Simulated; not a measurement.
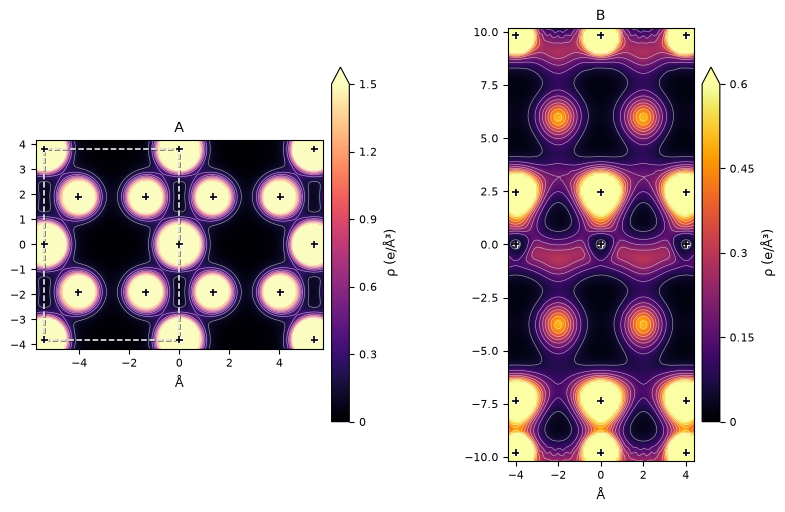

The valence charge density (pseudo) of 2 systems, each on a plane through atoms (crosses mark nuclei in the plane).

Theory: DFT r2SCAN, scalar-relativistic, plane waves, PAW.

System 1: AlGaAs2, the (100) plane of the conventional cell. Space group R3m; a cell that goes back to a database of computed crystals (as listed there, or changed since), not necessarily the ambient phase.

```
CELL_PARAMETERS angstrom
4.01181 0.00000 0.00000
-2.00591 3.47433 0.00000
0.00000 0.00000 19.65075
ATOMIC_POSITIONS crystal
Al 0.66667 0.33333 0.33303
Al 0.33333 0.66667 0.66637
Al 0.00000 0.00000 0.99970
Ga 0.33333 0.66667 0.16688
Ga 0.00000 0.00000 0.50021
Ga 0.66667 0.33333 0.83354
As 0.00000 0.00000 0.12486
As 0.66667 0.33333 0.45820
As 0.33333 0.66667 0.79153
As 0.33333 0.66667 0.29190
As 0.00000 0.00000 0.62523
As 0.66667 0.33333 0.95856
```

System 2: CdF2, the (101) plane of the conventional cell. Space group Fm-3m.

Question: Which map belongs to which system?

Answer: Panel A is system 2, CdF2: the plane holds Cd and F. Cd–F (2.33 Å): the density is about 0.31 e/Å³ at the midpoint. Panel B is system 1, AlGaAs2: the plane holds Al, Ga and As. Al–As (2.46 Å): the density is about 0.49 e/Å³ at the midpoint.

Of two timed runs behind this (r2SCAN cell relaxation; inputs of 3 to 4 atoms), the shorter took 3 s of wall time and the longer 2.3 min, on 1 to 4 threads of Intel Xeon 6975P-C (Granite Rapids) or Intel Xeon Platinum 8488C (Sapphire Rapids). The hosts were shared with other jobs. The program was a development build.
